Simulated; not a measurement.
Input of the run:

```yaml
crystal:
  lattice:
    - [3.560232814, 0.0, 0.0]
    - [-1.780116407, 3.0832520603, 0.0]
    - [0.0, 0.0, 17.52405782]
  atoms:
    - { symbol: Te, position: [0.3333333333, 0.6666666667, 0.10214455] }
    - { symbol: Te, position: [0.3333333333, 0.6666666667, 0.89785545] }
    - { symbol: Mo, position: [0.0, 0.0, 0.0] }
hamiltonian:
  xc: r2scan
  pseudopotentials: { kind: paw }
kpoints:
  mp_grid: { grid: [9, 9, 2] }
  band_path:
    path:
      - [[0.0, 0.0, 0.0], [0.5, 0.0, 0.0], [0.3333333333, 0.3333333333, 0.0], [0.0, 0.0, 0.0], [0.0, 0.0, 0.5], [0.5, 0.0, 0.5], [0.3333333333, 0.3333333333, 0.5], [0.0, 0.0, 0.5]]
      - [[0.5, 0.0, 0.5], [0.5, 0.0, 0.0]]
      - [[0.3333333333, 0.3333333333, 0.0], [0.3333333333, 0.3333333333, 0.5]]
    npoints: 14
scf:
  occupations: { method: fermi_dirac, width: 0.05 }
  n_extra_bands: 7
output:
  forces: true
  stress: true
  eigenvalues: true
  fatbands: true
```

System: a single 1H layer of MoTe2, 3 atoms in the cell.

Computed with an electronic-structure code: r2SCAN, built-in PAW, no spin polarisation, no spin-orbit coupling, 9×9×2 k mesh, 500 eV cutoff, Fermi-Dirac smearing of 0.05 eV.

Predict the main features of the band structure. The path is Γ–M–K–Γ.

A semiconductor. The gap along this path is 1.12 eV and direct: both edges lie at K. The top valence level at K is a single band, not degenerate (spin aside). The top valence band spans 0.9 eV and the lowest conduction band 2.0 eV. The direct gaps are 3.57 eV at Γ, 1.12 eV at K and 1.93 eV at M.

Spin-orbit coupling is left out, which matters for Te and Mo. The PAW data sets were made with another functional. LDA, GGA and most meta-GGA functionals understate gaps.

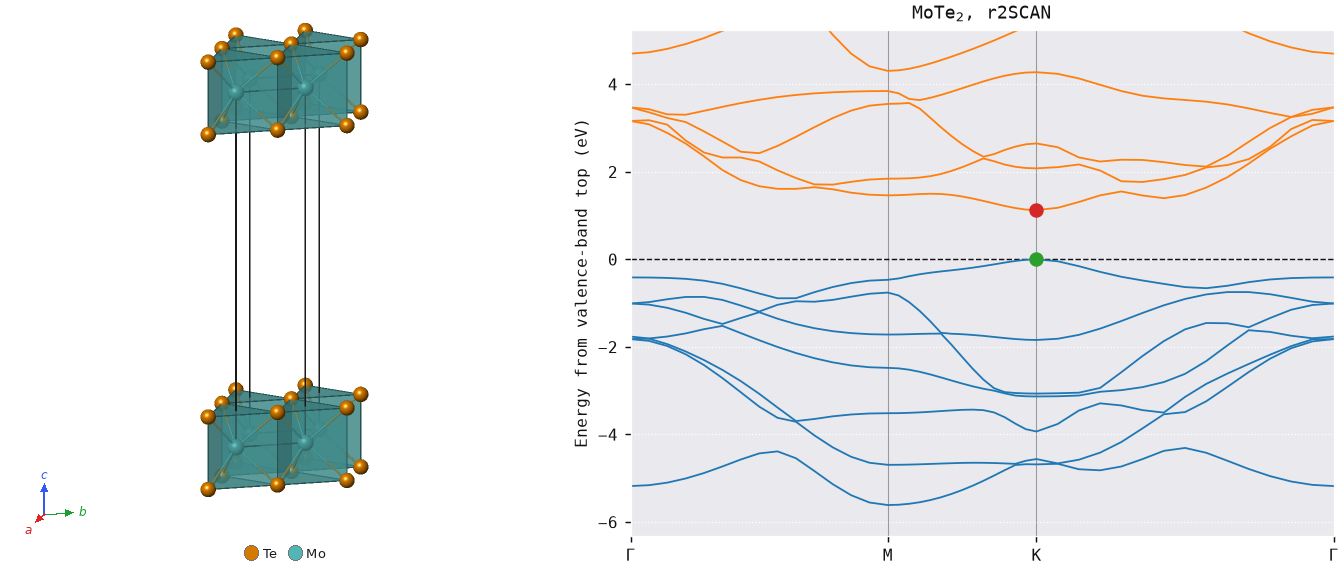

Band structure, beside the structure. Energies are counted from the top of the valence band.

Run time: a run of the r2SCAN band structure behind this (3 atoms in its input) took 79 s on one thread of Intel Xeon at 2.3 GHz, with a peak memory of 0.96 GiB. Command: `dft run input.yaml --threads 1 --pin off --max-ram 3584MiB --backend cpu --events-out ev --progress --plain --runs-dir out`. The host was shared, and the program was a development build.
